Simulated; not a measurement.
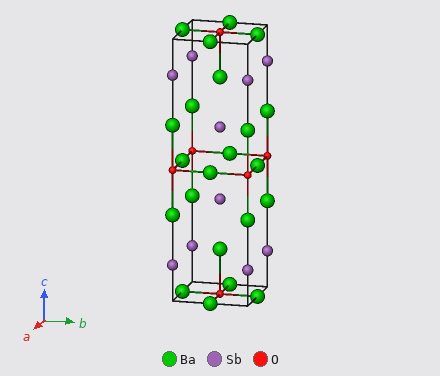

Ba4Sb2O, space group I4/mmm (No. 139), a = 5.284 Å, b = 5.284 Å, c = 18.425 Å, α = 90.00°, β = 90.00°, γ = 90.00°

| site | Wyckoff | x | y | z |
| --- | --- | --- | --- | --- |
| Ba1 | 4e | 0.0000 | 0.0000 | 0.3286 |
| Ba2 | 4c | 0.0000 | 0.5000 | 0.0000 |
| Sb | 4e | 0.0000 | 0.0000 | 0.1376 |
| O | 2b | 0.5000 | 0.5000 | 0.0000 |

Source: the geometry relaxed with DFT PBE, scalar-relativistic, plane waves, PAW.

Q: Compute the Voronoi cell of each site (no radii): faces and volume.

A:
| site | faces above 1 % of the sphere | volume (Å³) | solid angle by neighbour (%) |
| --- | --- | --- | --- |
| Ba1 | 14 | 45.70 | Sb 61 Ba 25 O 13 |
| Ba2 | 14 | 31.11 | Sb 38 O 36 Ba 26 |
| Sb | 9 | 40.81 | Ba 99 O 0 Sb 0 |
| O | 6 | 22.01 | Ba 99 Sb 1 |

Weighted by multiplicity the volumes add up to the cell volume, 514.5 Å³.

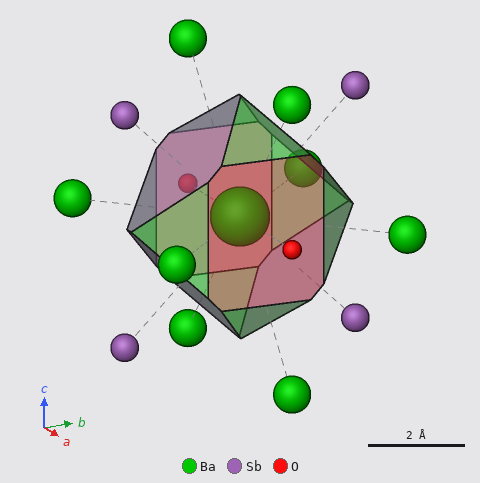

The computed Voronoi cell of Ba2, with the neighbours that bound it.

Time and hardware: the PBE cell relaxation behind this (7 atoms in its input) took 6.4 min (wall time) on 4 threads of Arm Neoverse N1, with a peak memory of 1.3 GiB. The host was shared with other jobs. The program was a development build.
